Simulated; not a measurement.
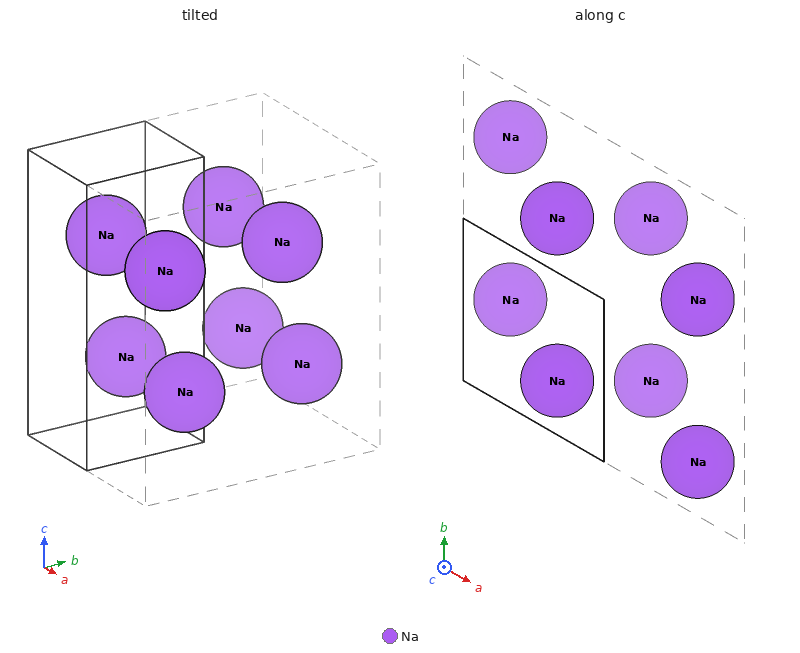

Spheres-only representation of a periodic structure, projected slightly off an axis and along the c axis. A block of 2×2×1 cells is shown, with one conventional unit cell in solid outline. Cell: a = 3.720 Å, b = 3.720 Å, c = 6.062 Å, α = 90.00°, β = 90.00°, γ = 120.00°.

Describe the crystal.

- The element is sodium.
- Space group: P6_3/mmc (No. 194). Lattice: primitive hexagonal.
- Its structure type: hexagonal close-packed (Mg type).
- The cell holds two atoms.
- About every Na there are twelve Na in an anticuboctahedral arrangement at about 3.7 Å.

The structure was taken from a measured structure from the Crystallography Open Database. Earlier steps of the study may have refined or changed the cell and positions. An electronic-structure calculation with the program was run on it.

A run of the PBEsol single point behind this (2 atoms in its input) took 3.5 s of wall time on one thread of Intel Xeon Platinum 8259CL (Skylake/Cascade Lake), with a peak memory of 0.39 GiB. The host was shared, so the time is rough. The program was a development build.
